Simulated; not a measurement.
CoO: several calculations on one system

**1. One mode**

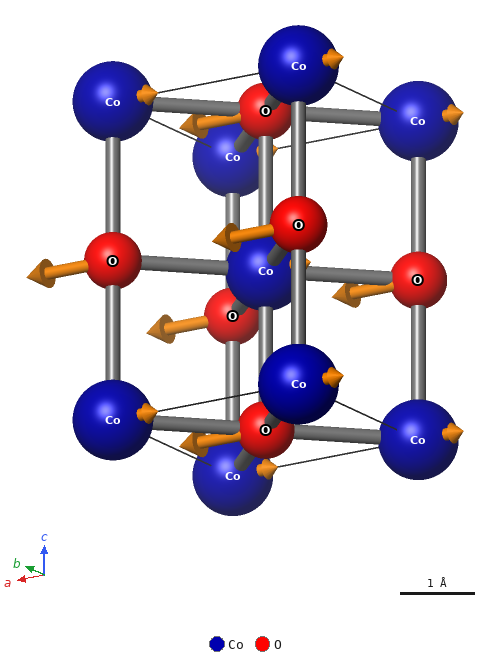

One vibrational mode of solid CoO at the zone centre. The orange arrows are the displacements of the atoms (eigenvector over the root of the mass), of arbitrary overall length and sign. A ball-and-stick model of the conventional cell (2 times the calculation's cell), seen from a free direction. Lengths and directions refer to the drawn axes.

Method: DFT PBE+U, scalar-relativistic, plane waves, PAW.

Input file:
```yaml
crystal:
  lattice:
    - [-1.4988479147, 1.4988479147, 2.2653713483]
    - [1.4988479147, -1.4988479147, 2.2653713483]
    - [1.4988479147, 1.4988479147, -2.2653713483]
  atoms:
    - { symbol: Co, position: [0.0, 0.0, 0.0], spin: 2.84 }
    - { symbol: O, position: [0.5, 0.5, 0.0], spin: 0.26 }
basis:
  ecutwfc: 420
kpoints:
  mp_grid: { grid: [16, 16, 16] }
hamiltonian:
  xc: pbe
  hubbard: { sites: [{ species: Co, l: d, u_eff: 3.32 }] }
scf:
  occupations: { method: gaussian, width: 0.01 }
output:
  eigenvalues: true
  populations: true
magnetization:
  spin_polarized: true
phonons:
  method: dfpt
  eigenvectors: true
```

Run as
```bash
dft run input.yaml --threads 1 --pin off --max-ram 3072MiB --backend cpu --events-out ev --progress --plain --runs-dir out
```

Frequencies are those without the non-analytic (LO–TO) term.

**Give the symmetry, activity and frequency of this mode.**

This is the E_u mode (doubly degenerate; one member of the set is drawn) at 302 cm⁻¹, the highest optical level, infrared-active by symmetry. The O sublattice moves against the Co sublattice, along a; the kinetic energy is shared as O 79 %, Co 21 %.

**2. One mode**

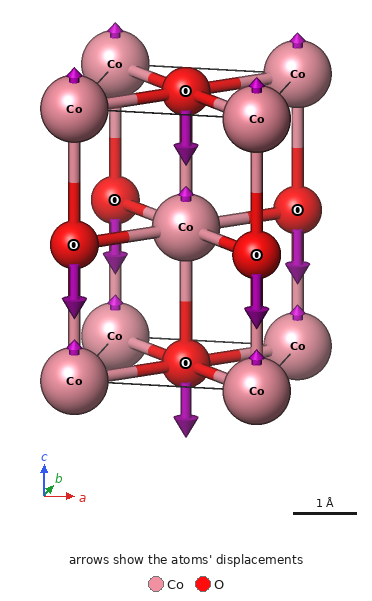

One vibrational mode of a crystal of CoO at 0.98 times its rest volume at the zone centre. The purple arrows are the displacements of the atoms (eigenvector over the root of the mass), of arbitrary overall length and sign. The picture is a ball-and-stick view of the conventional cell (2 times the calculation's cell), seen slightly off an axis. Lengths and directions refer to the drawn axes.

Computed with an electronic-structure code, DFT PBE+U, scalar-relativistic, plane waves, PAW. Set-up: plane-wave cutoff 420 eV; k-point mesh 16 × 16 × 16; occupations gaussian; smearing width 0.01 eV; U Co 3.32 eV; collinear spin.

Frequencies are those without the non-analytic (LO–TO) term.

### Describe the mode and give its frequency.

This is the A₂u mode at 168 cm⁻¹, the lowest optical level, infrared-active by symmetry. The O sublattice moves against the Co sublattice, along c; it stretches the Co–O bonds (2.24 Å); the kinetic energy is shared as O 79 %, Co 21 %.

**3. Softest mode**

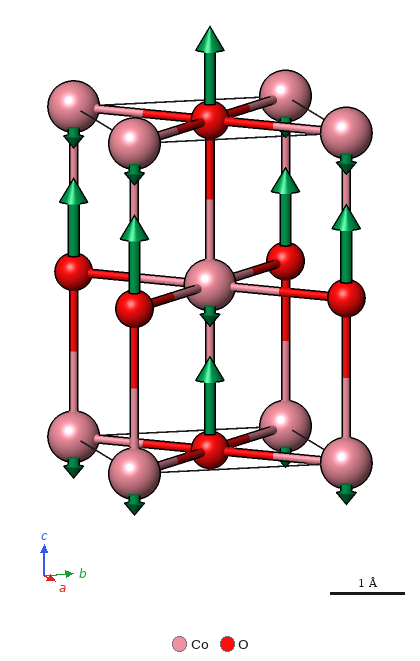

The lowest optical mode of a crystal of CoO at 1.02 times its rest volume, space group I4/mmm (No. 139), at the zone centre. The green arrows are the displacements of the atoms (eigenvector over the root of the mass), of arbitrary overall length and sign. A ball-and-stick model of the conventional cell (2 times the calculation's cell), seen slightly off an axis. Lengths and directions refer to the drawn axes.

Method: DFT PBE+U, scalar-relativistic, plane waves, PAW. Settings: plane-wave cutoff 420 eV; k-point mesh 16 × 16 × 16; occupations gaussian; smearing width 0.01 eV; U Co 3.32 eV; collinear spin.

Frequencies are those without the non-analytic (LO–TO) term.

**Is this crystal at a minimum with respect to the drawn distortion?**

Yes: this softest mode has a real frequency, and so have all others here. That speaks for this wave vector alone: the rest of the zone isn't judged here. This is the A₂u mode at 100 cm⁻¹, the lowest optical level, infrared-active by symmetry. The O sublattice moves against the Co sublattice, along c; it stretches the Co–O bonds (2.29 Å); the kinetic energy is shared as O 79 %, Co 21 %.

Cost: of two of the runs behind this (PBE+U phonon), the shorter needed 9.5 min of wall time and the longer 9.8 min, on one thread of Arm Neoverse V2 or Intel Xeon Platinum 8488C (Sapphire Rapids). The hosts were shared, and the program was a development build.
